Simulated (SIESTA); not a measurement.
**Energy of Br along an even scaling of the cell**

System: Br (Cmce, 4 atoms in the cell).
Method: Kohn-Sham DFT of a periodic cell, PBEsol, PseudoDojo 0.4 standard, converted to PSML, no spin polarisation (SIESTA 5.4.2).

The 7 runs differ only in the geometry, by an even scaling of the cell at fixed fractional positions. The structure derives from an entry of the Crystallography Open Database.

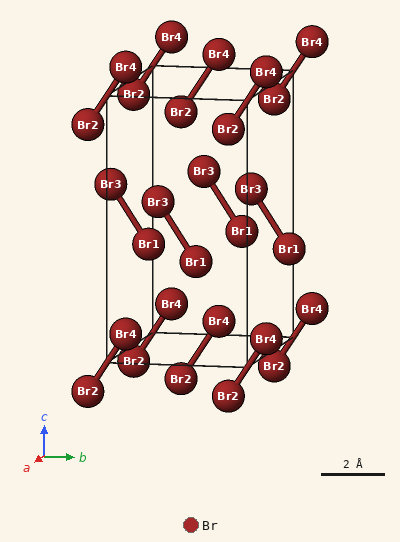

Figure 1. The structure of run 4 (ball-and-stick view of the cell 2 times as large as that of the calculation, set on its symmetry axes, seen slightly off an axis; atoms are numbered from 1 in the order of the input). An atom can appear more than once, as a periodic image.

**Input of run 4**
```
SystemName                      Br
SystemLabel                     Br
NumberOfSpecies                 1
NumberOfAtoms                   4
%block ChemicalSpeciesLabel
  1  35 Br
%endblock ChemicalSpeciesLabel

LatticeConstant                 1.0 Ang
%block LatticeVectors
     3.3632500000    -2.3225500000     0.0000000000
     3.3632500000     2.3225500000     0.0000000000
     0.0000000000     0.0000000000     8.7023000000
%endblock LatticeVectors
AtomicCoordinatesFormat         Fractional
%block AtomicCoordinatesAndAtomicSpecies
     0.3651000000     0.6349000000     0.3901000000  1  Br
     0.1349000000     0.8651000000     0.8901000000  1  Br
     0.6349000000     0.3651000000     0.6099000000  1  Br
     0.8651000000     0.1349000000     0.1099000000  1  Br
%endblock AtomicCoordinatesAndAtomicSpecies

%block kgrid.MonkhorstPack
    7   0   0  0.0
    0   7   0  0.0
    0   0   3  0.0
%endblock kgrid.MonkhorstPack
XC.Functional                   GGA
XC.Authors                      PBEsol
PAO.BasisSize                   DZP
PAO.EnergyShift                 0.003 Ry
Mesh.Cutoff                     500 Ry
OccupationFunction              FD
ElectronicTemperature           0.05 eV
MaxSCFIterations                120
SCF.MustConverge                false
SCF.Mixer.Method                Pulay
SCF.Mixer.Weight                0.25
SCF.Mixer.History               8
SCF.DM.Tolerance                5.0e-05
SCF.H.Tolerance                 1.0e-03 eV
WriteForces                     true
Charge.Mulliken                 end
```

Command:
```bash
siesta < Br.fdf > Br.out 2>&1
```

Run 5 differs from it as follows:
```diff
-     3.3632500000    -2.3225500000     0.0000000000
-     3.3632500000     2.3225500000     0.0000000000
-     0.0000000000     0.0000000000     8.7023000000
+     3.3855238279    -2.3379315741     0.0000000000
+     3.3855238279     2.3379315741     0.0000000000
+     0.0000000000     0.0000000000     8.7599328054
```

**Results, with one run withheld**

```csv
run,volume per atom (Å³),"free energy per atom, from the lowest run given (meV)",pressure (GPa),gap on the mesh (eV)
1,31.949,16.02,2.39,1.97
2,32.629,7.61,1.60,1.90
3,33.308,2.38,0.89,1.83
4,33.988,0.00,0.25,1.76
5,34.668,?,?,?
6,35.348,2.60,−0.82,1.64
7,36.028,7.06,−1.27,1.58
```

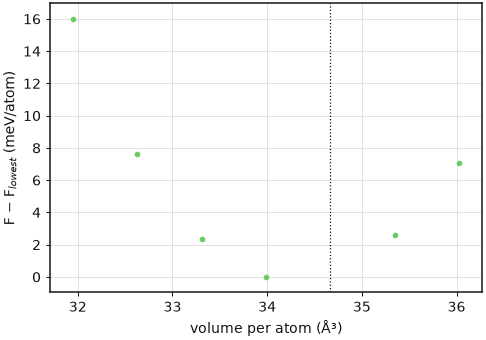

Figure 2. Free energy per atom of the runs given; the dotted line marks run 5.

Fit the runs given and predict run 5.

A cubic polynomial in V^(−2/3) (the Birch–Murnaghan form), fitted to the 6 runs given, misses them by at most 0.01 meV per atom. With x = V^(−2/3) − 0.09561 Å⁻², it reads F = 0.32833 + 1309.4 x + 7.7787e+05 x² + 2.7881e+06 x³ (meV per atom). At run 5 it gives 0.16 meV per atom, and the run itself gives 0.17. The slope of the fit gives a pressure −dF/dV of −0.32 GPa there, and the run prints −0.31 GPa. The fit has its minimum at 34.279 Å³ per atom, where V d²F/dV² gives 28.8 GPa. Cell shape and fractional positions are held, so this is the stiffness under even scaling; the relaxed bulk modulus wasn't computed and can be far lower in a crystal of layers, chains or molecules like this one. The gap on the mesh goes, without turning, from 1.97 eV in run 1 to 1.58 eV in run 7; run 5 has 1.70 eV. These are gaps of this functional on this mesh, which can miss the band edges; they aren't the measured gap.

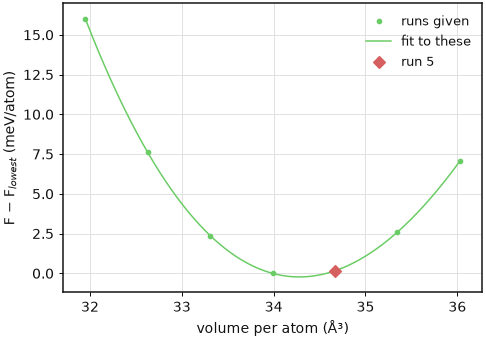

Figure 3. The fit and the withheld run.

**Some lines of the output (run 5)**
```
[...]
outcell: Cell volume (Ang**3)        :    138.6719
stepf: Fermi-Dirac step function
siesta: Etot    =     -1709.013785
siesta: FreeEng =     -1709.013785
        iscf     Eharris(eV)        E_KS(eV)     FreeEng(eV)     dDmax    Ef(eV) dHmax(eV)
siesta: E_KS(eV) =            -1709.2528
siesta: E_KS - E_eggbox =     -1709.2528
siesta: Etot    =     -1709.252822
siesta: FreeEng =     -1709.252822
siesta:         Fermi =      -5.290177
siesta: Cell volume =        138.671892 Ang**3
    Orbital volume contribution        =           2.145404 eV
```

Notes: Points of doubt noted for this run: mulliken charges mean little with such far-reaching orbitals. With a small basis of atomic orbitals these values can differ much from converged plane-wave results.

Timing: 7 timed runs behind this (PBEsol single point; inputs of 4 atoms) took 12 to 13 s of wall time each (median 13 s), on one thread of Arm Neoverse V2. The hosts were shared, so the times are rough.
